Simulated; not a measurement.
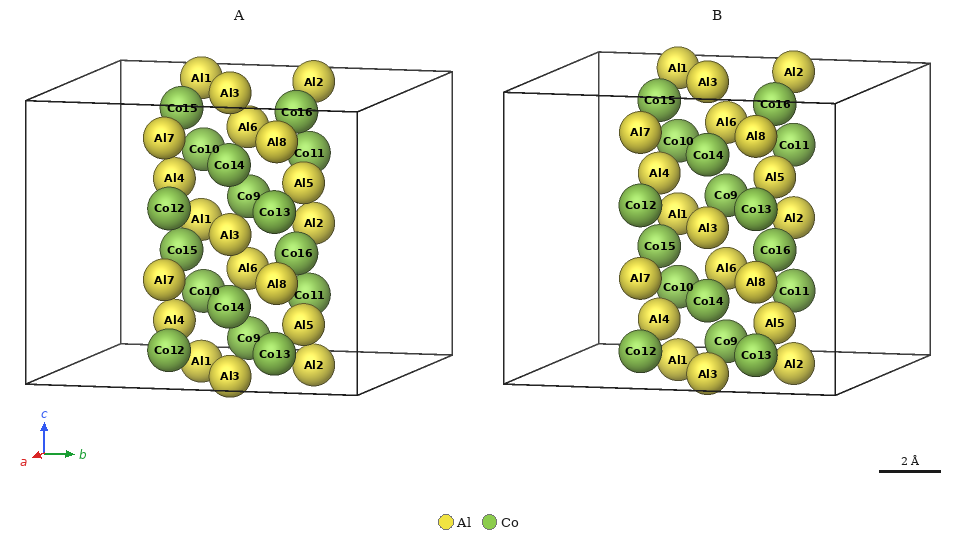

Two geometries of a wire of composition AlCo, drawn at one scale. One is the start of a relaxation, the other its converged end. The picture is a spheres-only view of the 2 repeat of the cell, with the vacuum cut short, seen slightly off an axis.

The calculation used DFT PBEsol, scalar-relativistic, plane waves, PAW. Settings: plane-wave cutoff 420 eV; k-point mesh 1 × 1 × 11; occupations gaussian; smearing width 0.05 eV; no spin polarisation; cell relaxed at fixed a, b, alpha, beta, gamma; force threshold 0.02 eV/Å; at most 45 steps.

Q: Which geometry has the lower energy?

A: Structure A is the relaxed one. Case: wire along [1 1 1], 16 atoms a period. The largest moves relative to the centre of the atoms, 0.26 Å, are those of Co10, Co11, Co12 and Co13. Largest moves by element: Co 0.26 Å, Al 0.24 Å. Along the periodic axis the drawn cell goes c 9.778 → 9.497 Å (−2.9 %). Near-neighbour distances that change, for instance: Co12–Co14 2.823 → 2.471 Å, Al3–Al6 2.823 → 2.582 Å, Al4–Co14 2.444 → 2.630 Å, Al4–Co10 2.444 → 2.278 Å. Among the angles between lasting bonds that change: Al5–Co11–Al6 70.5° → 82.1°, Co11–Al2–Co11 180.0° → 170.6°, Al2–Co11–Al2 180.0° → 170.6°. Over 5 accepted moves (6 points after the start) the energy falls by 1.378 eV per cell of the calculation. Largest force component: 1.4 eV/Å at the start, 0.0076 eV/Å at the end. At 1 point the geometry stayed and the basis and grid were re-selected for the new cell (energy shift of 2.8 meV per cell of the calculation at most each time). Cost: 3.9 min on 4 threads of Intel(R) Xeon(R) Processor @ 2.50GHz (Skylake/Cascade Lake), with other jobs on the host, peak memory 2.3 GiB.

Limits of the set-up: the k-point mesh may be coarse for a cell with partly filled bands; an element that often carries a moment was run without spin polarisation.
